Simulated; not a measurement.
**HfNCl: densities and their changes**

Space group R-3m; the calculation finds a residual pressure of about 4 GPa at this fixed cell. The cell comes from a database of computed structures, not from a measurement.

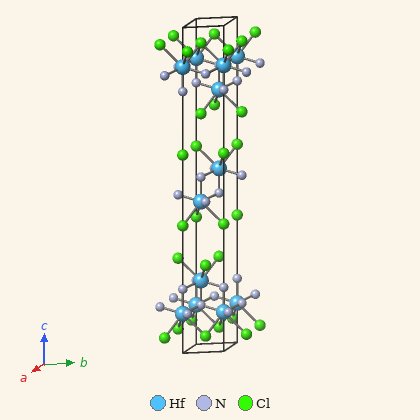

The conventional cell.

Input file:

```
crystal:
  lattice:
    - [-1.7822934483, 3.0870228064, 0.0]
    - [-3.5645868966, 0.0, 0.0]
    - [-1.7822934483, 1.0290076021, 9.5231578063]
  atoms:
    - { symbol: Hf, position: [0.12123653, 0.12123653, 0.63629041] }
    - { symbol: Hf, position: [0.87876347, 0.87876347, 0.36370959] }
    - { symbol: "N", position: [0.19655846, 0.19655846, 0.41032462] }
    - { symbol: "N", position: [0.80344154, 0.80344154, 0.58967538] }
    - { symbol: Cl, position: [0.39140145, 0.39140145, 0.82579565] }
    - { symbol: Cl, position: [0.60859855, 0.60859855, 0.17420435] }
basis:
  ecutwfc: 420
  fft_grid_basis: typed
kpoints:
  mp_grid: { grid: [9, 9, 8] }
hamiltonian:
  xc: pbe
  pseudopotentials: { kind: paw }
scf:
  occupations: { method: gaussian, width: 0.05 }
output:
  forces: true
  stress: true
  eigenvalues: true
  bader: true
  write_density: true
  volumetric_format: npy
  elf: true
```

Launched as:

```sh
dft run input.yaml --threads 2 --pin off --max-ram 4096MiB --backend cpu --events-out ev --progress --plain --runs-dir out
```

The picture shows the conventional cell (a = 3.56 Å, b = 3.56 Å, c = 28.57 Å, α = 90.00°, β = 90.00°, γ = 120.00°).

All numbers below come from an electronic-structure code, DFT PBE, scalar-relativistic, plane waves, PAW.

Core electrons are frozen (PAW), so the maps are meaningful between the atoms, not at the nuclei.

Part 1: Bonding charge

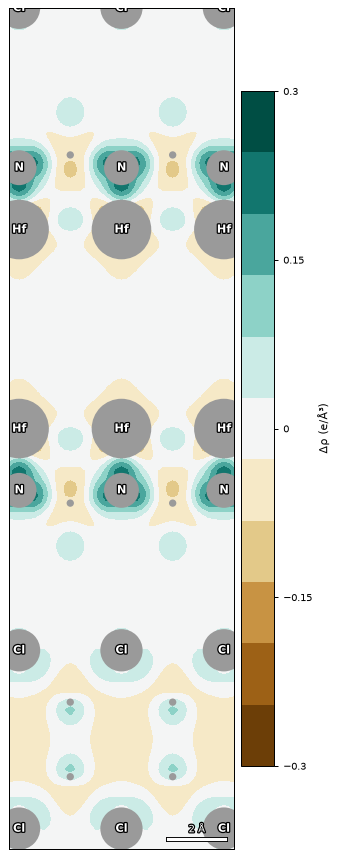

Bonding charge density, ρ(crystal) − Σ ρ(neutral atoms): a map on the (100) plane of the conventional cell, with grey discs over the atomic cores. Cores are masked to 1.0 Å (Hf), 0.6 Å (N) and 0.7 Å (Cl).

**What does the deformation density say about the bonding?**

Hf–N (2.11 Å): Δρ is +0.09 e/Å³ at the midpoint (close to a masked core, so read it with care).
Cl–Hf (2.74 Å): Δρ is +0.013 e/Å³ at the midpoint, so little or no bond charge builds up halfway (this contact isn't in the plane drawn).
Hf–Hf (3.31 Å): Δρ is about zero at the midpoint (this contact isn't in the plane drawn).
Over the whole cell, outside the masked cores, the largest gain lies at the edge of the masked core of N, and the largest loss lies at the edge of the masked core of Hf.
The rearranged charge, half the integral of |Δρ|, is about 0.28 e an atom.
Bader charges: Hf +2.35, N −1.67 and Cl −0.68 e.

Part 2: One group of states

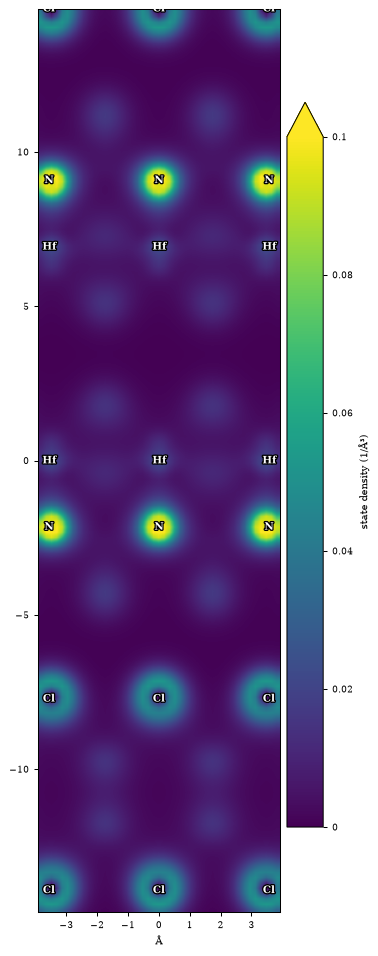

Density of the Kohn–Sham states from −5.5 to 0.0 eV about the valence-band maximum (the whole upper valence band), scaled to one electron a cell: a map on the (100) plane of the conventional cell.

**Which atoms and orbitals make up these states?**

Projected on a minimal set of atomic orbitals (Löwdin), they are Cl 3p (45 %), N 2p (35 %) and Hf 5d (15 %).
- In space (atomic cells sized by Bader volumes) the density divides as Cl about 50 %, N about 40 % and Hf about 10 %.
- The group holds 24 electrons when full, in the cell of the calculation (6 atoms).

Part 3: Change of volume

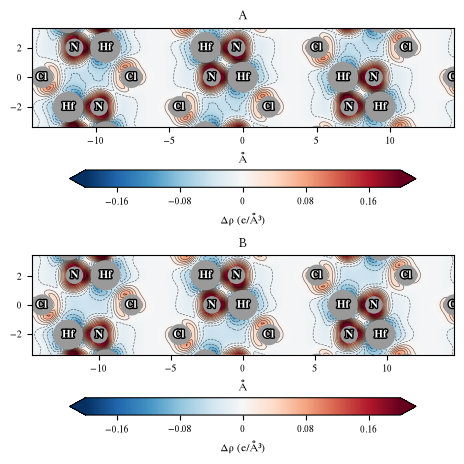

HfNCl: deformation density on the (110) plane of the conventional cell at two volumes, with the same fractional coordinates and one colour scale. Grey discs cover the cores. Panel A has 94 % of the volume of panel B.

**What changes between the database cell and the scaled one?**

From B to A, Cl–Hf goes from 2.74 to 2.68 Å, and Δρ at its midpoint from +0.013 to +0.015 e/Å³.
The pressure is 4 GPa in B and 14 GPa in A.
Bader charges in B: Hf +2.35, N −1.67 and Cl −0.68 e; in A: Hf +2.33, N −1.65 and Cl −0.67 e.
The rearranged charge is 0.28 e an atom in B and 0.28 e in A.
The scaled cell isn't relaxed: forces reach 0.9 eV/Å.

Part 4: Holes and electrons

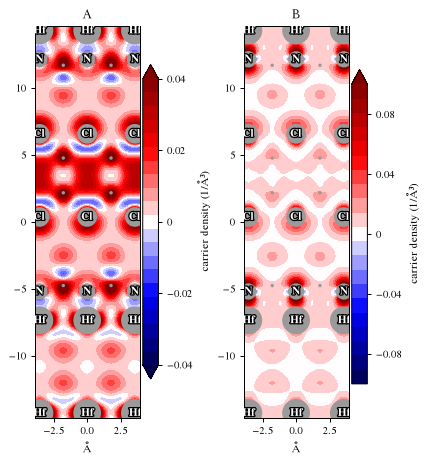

HfNCl, doped once with holes and once with electrons (0.25 e in the calculation's cell of 6 atoms, uniform background, atoms fixed). Each panel shows the carrier's density (positive where it sits) on the (100) plane of the conventional cell; grey discs cover the cores. Cores are masked to 1.0 Å (Hf), 0.6 Å (N) and 0.7 Å (Cl).

**Which panel shows the hole and which the electron?**

A is the electron: outside the cores it is densest at the edge of the masked core of Hf; it divides as Cl about 40 %, Hf about 35 % and N about 25 %. B is the hole: outside the cores it is densest at the edge of the masked core of N; it divides as Cl about 45 %, N about 35 % and Hf about 20 %. Shares are sums over atomic cells sized by the Bader volumes, which fill 20 % (Hf), 25 % (N) and 55 % (Cl) of the cell, so only an excess over these marks a preference; they are shares of the net change, screening included, and the band-edge orbitals themselves can be more concentrated.

Part 5: Another level of theory

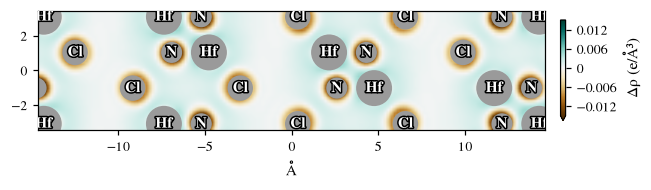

HfNCl: difference of two self-consistent densities at the same geometry, ρ(PBEsol) − ρ(PBE), on the (110) plane of the conventional cell. Grey discs cover the cores, where the PAW densities can't be compared. Cores are masked to 1.0 Å (Hf), 0.6 Å (N) and 0.7 Å (Cl).

Both runs: unnamed code, scalar-relativistic, plane waves and PAW, same cutoff, k-points and PAW files (made with PBE).

**How does the change of level move the electrons?**

Against PBE, and outside the masked cores, the largest gain lies at the edge of the masked core of Hf, and the largest loss lies at the edge of the masked core of N.
- Bader charges are Hf +2.35, N −1.67 and Cl −0.68 e with PBE and Hf +2.31, N −1.64 and Cl −0.67 e with PBEsol.
- At this volume the pressure is 4 GPa with PBE and −1 GPa with PBEsol.
- The gap on the mesh is 2.24 eV with PBE and 2.17 eV with PBEsol.

Part 6: Putting it together

The hole favours N (35 % of it on 25 % of the volume), in line with the top of the valence band, which is mainly N 2p. The electron favours Hf (35 % of it on 20 % of the volume), in line with the bottom of the conduction band, which is mainly Hf 5d. A carrier enters the states at the band edge, and screening then spreads part of it over the cell. The two pressures give a mean stiffness −ΔP/Δln V of about 162 GPa over this range, with the atoms held at their fractional positions.

Run times: 89 s (base cell), 47 s (state densities), 95 s (scaled cell), 85 s (electron), 91 s (hole) and 81 s (PBEsol), on 2 threads of Arm Neoverse N1, with other jobs on the host.
